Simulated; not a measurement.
```
Rb Br O
1.0
    -7.01287    7.01287   -7.01287
    -7.01287   -7.01287    7.01287
     7.01287    7.01287    7.01287
Rb Br O
16 16 1
Direct
  0.23840 0.23840 0.48840
  0.00000 0.50539 0.50226
  0.00000 0.25226 0.75539
  0.74774 0.74774 0.50314
  0.74686 0.49461 0.74461
  0.74774 0.25314 0.99774
  0.50539 0.00000 0.50226
  0.49461 0.74686 0.74461
  0.49461 0.49461 0.99686
  0.50539 0.25226 0.25000
  0.25226 0.00000 0.75539
  0.25314 0.74774 0.99774
  0.25226 0.50539 0.25000
  0.00000 0.00000 0.01160
  0.00000 0.76160 0.25000
  0.76160 0.00000 0.25000
  0.00000 0.00000 0.51160
  0.75322 0.24974 0.49974
  0.75026 0.00000 0.75348
  0.49652 0.49652 0.49678
  0.49652 0.24678 0.74652
  0.50348 0.00000 0.00026
  0.24974 0.75322 0.49974
  0.24678 0.49652 0.74652
  0.24974 0.24974 0.00322
  0.26160 0.00000 0.25000
  0.00000 0.75026 0.75348
  0.00000 0.50348 0.00026
  0.00000 0.26160 0.25000
  0.73840 0.73840 0.98840
  0.75026 0.50348 0.25000
  0.50348 0.75026 0.25000
  0.00000 0.00000 0.25000
```

Method: DFT PBE, scalar-relativistic, plane waves, PAW.

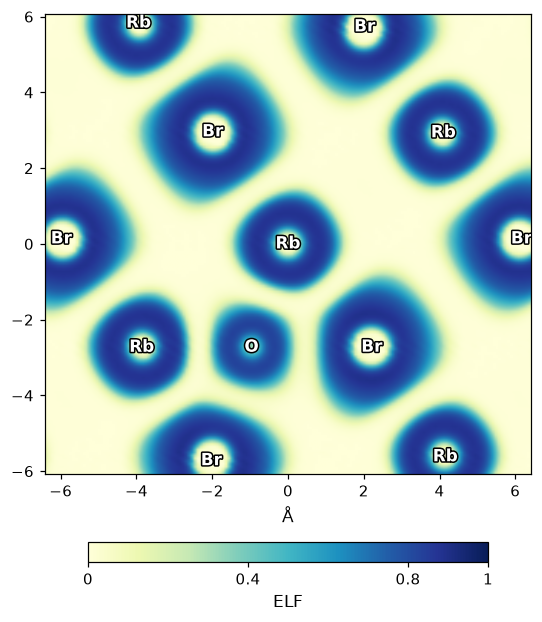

Rb16Br16O (cell with a defect). ELF on the (11̄0) plane of the calculation cell.

### Read the bonding off the picture.

- The plane passes through Rb, Br and O nuclei.
- Rb–O (2.90 Å): the ELF is about 0.05 at the midpoint (no localised pair shows between them).
- Rb–Br (3.48 Å): the ELF is about 0.05 at the midpoint; no shared electron pair shows on this line.
- Rb–Br (3.56 Å): the ELF is about 0.05 at the midpoint; no localised pair shows between them.
- The features right at Rb lie inside the PAW spheres, where the map follows smoothed inner orbitals and isn't to be read closely.

Time and hardware: the PBE relaxation behind this (33 atoms in its input) took 1.7 min on 4 threads of Arm Neoverse V2, with a peak memory of 2.5 GiB. The command was `dft run input.yaml --threads 4 --pin off --max-ram 6144MiB --backend cpu --events-out ev --progress --plain --runs-dir out`. The host was shared with other jobs. The program was a development build.
